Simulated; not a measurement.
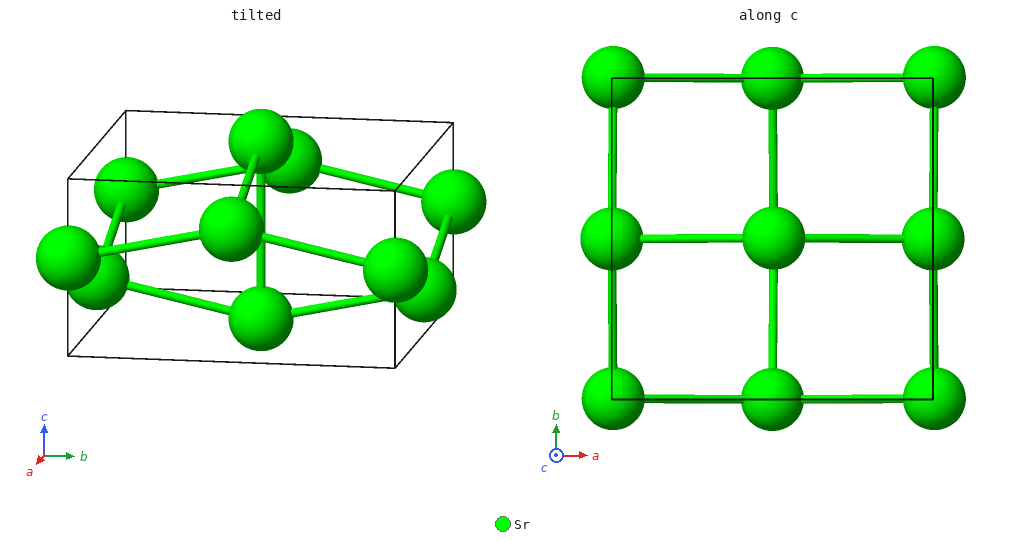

Structure drawing (ball-and-stick), viewed slightly off an axis and along the c axis. The drawn cell (a repeat of the simulation cell) is outlined; an atom on or near a face, edge or corner is repeated at each equivalent position.

> How many atoms does the box hold, once sharing is allowed for?

4 (strontium), counting shared atoms by their share.

> Is the bonded network molecular, chain-like, layered or three-dimensional?

The bonds build a three-dimensional framework.

> What is the undistorted parent?

Strictly the space group is P-1 (No. 2, within 0.01 Å). It is a distorted form of a body-centred tetragonal structure, space group I4_1/amd (No. 141) within 0.45 Å: β-tin type.

The starting point was a structure listed in the Materials Project. The cell was then strained or its atoms displaced on purpose. The program was used for an electronic-structure calculation on it.

Time and hardware: the r2SCAN single point behind this (2 atoms in its input) took 3.8 min of wall time on one thread (processor not recorded). Command: `dft run input.yaml --threads 1 --pin off --max-ram 2560MiB --backend cpu --events-out ev --progress --plain --runs-dir out`. The program was a development build.
